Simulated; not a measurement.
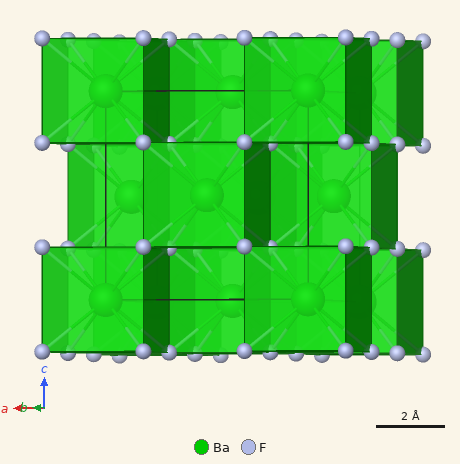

The starting point is a symmetric starting cell of BaF2. The picture is a polyhedral view of the conventional cell (4 times the calculation's cell), seen from a free direction. Lengths and directions refer to the drawn axes.

Method: DFT PBE, scalar-relativistic, plane waves, PAW. Set-up: plane-wave cutoff 420 eV; k-point mesh 6 × 6 × 6; occupations gaussian; smearing width 0.02 eV; no spin polarisation.

Now this is done to it. All lengths are scaled by +2.1 % (volume +6.4 %), the atoms keeping their fractional coordinates. No relaxation follows. The starting cell wasn't computed here and needn't be at equilibrium, so pressure and forces aren't due to the change alone.

What does the calculation give for the changed structure?

Some distances before and after: Ba–F 2.685 → 2.741 Å. The space group stays Fm-3m (No. 225). The pressure is −2.0 GPa (not all of it need come from the change, since the unchanged cell can be under pressure at this level too). All forces vanish by symmetry.

The changed structure in the same view:

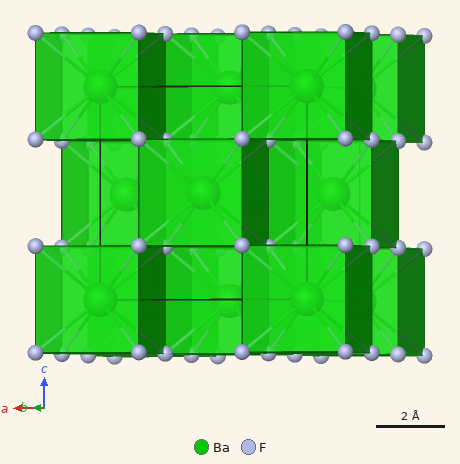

The PBE single point behind this (3 atoms in its input) needed 1.1 s on one thread (processor not recorded). The command was `dft run input.yaml --threads 1 --pin off --max-ram 1331MiB --backend cpu --events-out ev --progress --plain --runs-dir out`. The program was a development build.
